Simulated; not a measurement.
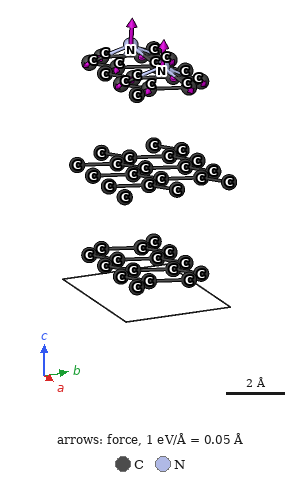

Starting geometry of a slab of composition C$_{24}$N (cut from the P6_3/mmc phase) with the computed forces as purple arrows. Style: ball-and-stick. Shown: the 2 × 1 repeat of the cell, outlined in the plane, without the vacuum (origin shifted), slightly off an axis.

Case: N put near a hollow C-C site. The slab is the (0 0 1) face of C with N on it. 8 atoms are held fixed.

All numbers below come from DFT PBE+D3(BJ), scalar-relativistic, plane waves, PAW.

The input:
```yaml
crystal:
  lattice:
    - [4.9299593294, 0.0, 0.0]
    - [-2.4649796647, 4.2694700189, 0.0]
    - [0.0, 0.0, 25.7384327567]
  atoms:
    - { symbol: C, position: [0.0, 0.0, 0.3302454472] }
    - { symbol: C, position: [0.0, 0.5, 0.3302454472] }
    - { symbol: C, position: [0.5, 0.0, 0.3302454472] }
    - { symbol: C, position: [0.5, 0.5, 0.3302454472] }
    - { symbol: C, position: [0.1666666667, 0.3333333333, 0.330245438] }
    - { symbol: C, position: [0.1666666667, 0.8333333333, 0.330245438] }
    - { symbol: C, position: [0.6666666667, 0.3333333333, 0.330245438] }
    - { symbol: C, position: [0.6666666667, 0.8333333333, 0.330245438] }
    - { symbol: C, position: [0.0, 0.0, 0.4611476001] }
    - { symbol: C, position: [0.0, 0.5, 0.4611476001] }
    - { symbol: C, position: [0.5, 0.0, 0.4611476001] }
    - { symbol: C, position: [0.5, 0.5, 0.4611476001] }
    - { symbol: C, position: [0.3333333333, 0.1666666667, 0.4611475909] }
    - { symbol: C, position: [0.3333333333, 0.6666666667, 0.4611475909] }
    - { symbol: C, position: [0.8333333333, 0.1666666667, 0.4611475909] }
    - { symbol: C, position: [0.8333333333, 0.6666666667, 0.4611475909] }
    - { symbol: C, position: [0.0, 0.0, 0.592049753] }
    - { symbol: C, position: [0.0, 0.5, 0.592049753] }
    - { symbol: C, position: [0.5, 0.0, 0.592049753] }
    - { symbol: C, position: [0.5, 0.5, 0.592049753] }
    - { symbol: C, position: [0.1666666667, 0.3333333333, 0.5920497439] }
    - { symbol: C, position: [0.1666666667, 0.8333333333, 0.5920497439] }
    - { symbol: C, position: [0.6666666667, 0.3333333333, 0.5920497439] }
    - { symbol: C, position: [0.6666666667, 0.8333333333, 0.5920497439] }
    - { symbol: "N", position: [0.3496026885, 0.6748644055, 0.6145841476] }
basis:
  ecutwfc: 420
kpoints:
  mp_grid: { grid: [6, 6, 1] }
hamiltonian:
  xc: pbe
  dispersion: d3bj
scf:
  occupations: { method: gaussian, width: 0.1 }
output:
  forces: true
  eigenvalues: true
  write_density: true
  write_potential: true
  elf: true
  volumetric_format: npy
relax:
  adjacent_minimum: "off"
  f_tol: 0.02
  max_steps: 70
  constraints: [{ sites: [0, 1, 2, 3, 4, 5, 6, 7] }]
efield:
  axis: 3
  dipole_correction: true
  ramp_width: 0.04
```

Launched with:
```bash
dft run input.yaml --threads 4 --pin off --max-ram 10240MiB --backend cpu --events-out ev --progress --plain --runs-dir out
```

Is this structure relaxed? If not, where do the atoms go?

Answer. It isn't relaxed: the largest force vector, on N25, is 19.77 eV/Å. The final displacements follow the starting forces only in part (cosine between the two patterns 0.49). After 14 geometry steps the energy has fallen by 12.634 eV per cell of the calculation. Largest force component: 20 eV/Å at the start, 0.0076 eV/Å at the end. The largest move is that of N25, 1.40 Å at 51° to the normal (+c side). Largest moves by element: N 1.40 Å, C 0.25 Å. The lattice vectors keep their values. Among the contacts that change: C21–N25 1.570 → 2.947 Å, C18–N25 1.601 → 2.948 Å, C20–N25 1.506 → 2.419 Å, C22–N25 1.570 → 2.421 Å. Bonds break, among them: C18–N25 (1.60 → 2.95 Å), C21–N25 (1.57 → 2.95 Å). Bond angles that change, for instance: C20–C24–N25 62.7° → 112.8°, C22–C19–N25 64.8° → 112.9°, C23–C19–N25 157.2° → 113.0°. The run took 3.5 min on 4 threads of Intel(R) Xeon(R) 6975P-C (Granite Rapids), with other jobs on the host, peak memory 1.6 GiB.

Limits of the set-up: the cell has an odd number of electrons but was run without spin polarisation; the periodic images lie only 4.9 Å apart, so the values are limited by the cell's size.
